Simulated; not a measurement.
## Electronic structure of ZrO2 in real space

```xyz
12
Lattice="0.0000 -3.9363 0.0000 0.0000 0.0000 -11.2668 3.9363 0.0000 0.0000" Properties=species:S:1:pos:R:3 pbc="T T T"
Zr    0.9956   -2.9522   -7.0417
Zr    2.9638   -0.9841   -1.4083
Zr    2.9638   -2.9522   -9.8584
Zr    0.9956   -0.9841   -4.2250
O     0.8962   -2.9522   -9.3079
O     2.8643   -0.9841   -3.6745
O     1.0062   -2.9522   -4.7755
O     2.9743   -0.9841  -10.4089
O     2.8643   -2.9522   -7.5922
O     0.8962   -0.9841   -1.9588
O     1.0062   -0.9841   -6.4912
O     2.9743   -2.9522   -0.8579
```

Space group Ima2; a point of a scan over the structure, not its minimum; a structure from a database of computed crystals, not necessarily the ambient phase; changed on purpose from its base cell (mode 12 frozen in at -0.090 Å, strain +e along z and -e/2 along x and y +0.0467); not relaxed (largest force 1.5 eV/Å); computed pressure about 2 GPa in this cell; PAW files of the earlier set (soft_1).

These are results of an electronic-structure code, DFT PBE, scalar-relativistic, plane waves, PAW, not measurements.

Core electrons are frozen (PAW), and the valence fields are smoothed inside the atomic spheres.

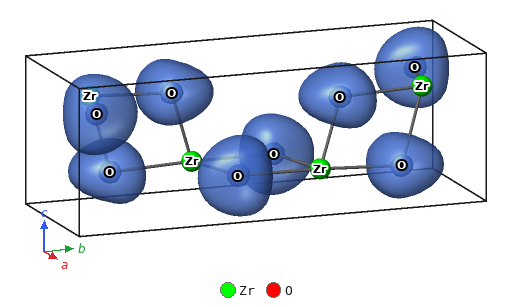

Figure 1. Isosurface of the electron localisation function at 0.6 (blue), seen slightly off an axis. Core shells and regions of very low density are left out. Sticks mark near contacts.

Identify the bonds, lone pairs and shells in this picture.

Answer. The surface consists of eight regions wrapped around O (the valence shell of each), counted in one cell of 12 atoms. Regions shared between cells count once. Profiles from the grid: Zr–O (1.95 Å): the ELF peaks at about 0.80 in the valence shell of O, 0.6 Å from its nucleus, and drops to about 0.30 between the two atoms; no shared electron pair shows on this line. Zr–O (2.04 Å): the ELF peaks at about 0.80 in the valence shell of O, 0.6 Å from its nucleus, and drops to about 0.25 between the two atoms; no localised pair shows between them.

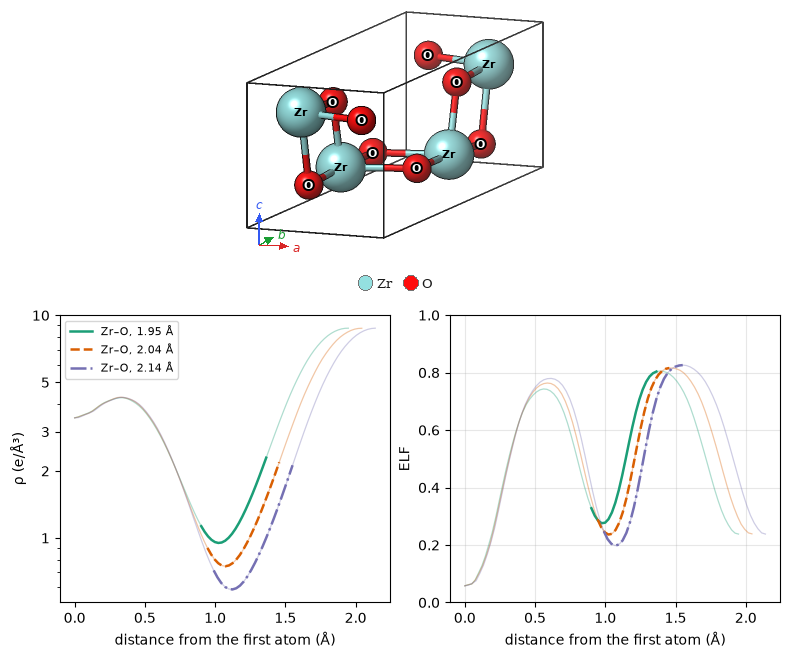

Figure 2. Valence pseudo-density and ELF along straight lines between neighbouring atoms. Thin, pale parts lie inside the atomic spheres. The structure is drawn too.

Compare the contacts.

Answer. Zr–O (1.95 Å): ρ at the midpoint is about 0.98 e/Å³; the ELF peaks at about 0.80 in the valence shell of O, 0.6 Å from its nucleus, and drops to about 0.30 between the two atoms (no shared electron pair shows on this line).
Zr–O (2.04 Å): ρ at the midpoint is about 0.77 e/Å³; the ELF peaks at about 0.80 in the valence shell of O, 0.6 Å from its nucleus, and drops to about 0.25 between the two atoms: no localised pair shows between them.
Zr–O (2.14 Å): ρ at the midpoint is about 0.6 e/Å³; the ELF peaks at about 0.85 in the valence shell of O, 0.6 Å from its nucleus, and drops to about 0.20 between the two atoms (no shared electron pair shows on this line).

Does the calculation make it a metal, or give it a gap?

Answer. It is gapped, with a Kohn–Sham gap of 4.2 eV on the k-point mesh (the band edges may lie off the mesh, which would make the gap smaller).

The PBE single point behind this (6 atoms in its input) took 43 s on 2 threads of Intel Xeon at 2.5 GHz (Skylake/Cascade Lake), with a peak memory of 0.6 GiB. Command: `dft run input.yaml --threads 2 --pin off --max-ram 4096MiB --backend cpu --events-out ev --progress --plain --runs-dir out`. The host was shared, and the program was a development build.
